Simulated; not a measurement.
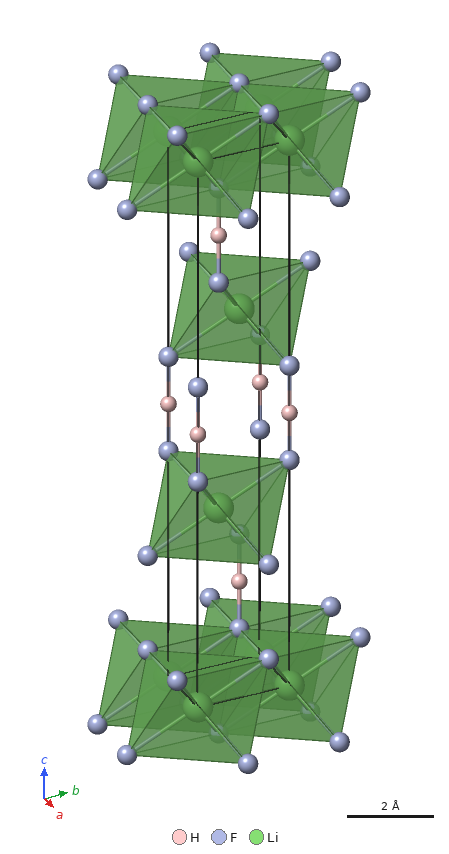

Polyhedral model, viewed slightly off an axis. The drawn cell (a repeat of the simulation cell) is outlined; an atom on or near a face, edge or corner is repeated at each equivalent position. Some neighbours outside the box are added.

LiHF2, a = 2.935 Å, b = 2.935 Å, c = 13.094 Å, α = 90.00°, β = 89.96°, γ = 120.00°. Within 0.01 Å the space group is R-3m (No. 166), rhombohedral (trigonal R): delafossite (3R) type. The model was built from a structure listed in the Materials Project. Earlier steps of the study may have refined or changed the cell and positions. It was run through an electronic-structure code as a DFT input.

This one geometry was computed with an electronic-structure code (DFT, plane waves, PAW) at six levels of theory: HSE06, PBE0, LDA, PBE, dielectric-dependent PBE0 (fraction 1/eps_inf of PBE) and r2SCAN.

**Which level gives the highest pressure at this volume, and what does that say about its equilibrium volume?**

Highest: PBE (4.8 GPa), which points to the largest equilibrium volume. Lowest, with the smallest volume: LDA (-1.9 GPa) and dielectric-dependent PBE0 (fraction 1/eps_inf of PBE) (-1.8 GPa). Levels within 0.5 GPa of each other can't be told apart.

**How does the band gap change with the level of theory?**

LDA: a gap of 8.09 eV, indirect; PBE: a gap of 8.46 eV, indirect; r2SCAN: a gap of 9.23 eV, indirect; HSE06: a gap of 10.76 eV, indirect; PBE0: a gap of 11.54 eV, indirect; dielectric-dependent PBE0 (fraction 1/eps_inf of PBE): a gap of 14.72 eV, direct.

**Collect the results in a table.**

| level | cutoff (eV) | k-mesh of the run's cell | gap (eV) | pressure (GPa) |
| --- | --- | --- | --- | --- |
| HSE06 | 420 | 8×8×4 | 10.76 | 1.5 |
| PBE0 | 420 | 8×8×4 | 11.54 | 1.5 |
| LDA | 420 | 10×10×6 | 8.09 | -1.9 |
| PBE | 420 | 10×10×6 | 8.46 | 4.8 |
| dielectric-dependent PBE0 (fraction 1/eps_inf of PBE) | 420 | 8×8×4 | 14.72 | -1.8 |
| r2SCAN | 500 | 10×10×6 | 9.23 | 0.8 |

Gaps are taken on the k-mesh, the band path or extra points of each run.

Timing: 6 timed runs behind this (inputs of 4 atoms) needed 1.6 to 49 s of wall time each (median 20 s), on 2 threads of Intel Xeon 6975P-C (Granite Rapids). For example: LDA single point, 1.6 s; PBE band structure, 2 s; r2SCAN single point, 3 s; PBE0 single point, 37 s; HSE06 single point, 39 s. Launch command: `dft run input.yaml --threads 2 --pin off --max-ram 2211MiB --backend cpu --events-out ev --progress --plain --runs-dir out`. The times give a sense of scale, and aren't a controlled comparison. The hosts were shared, and the program was a development build.
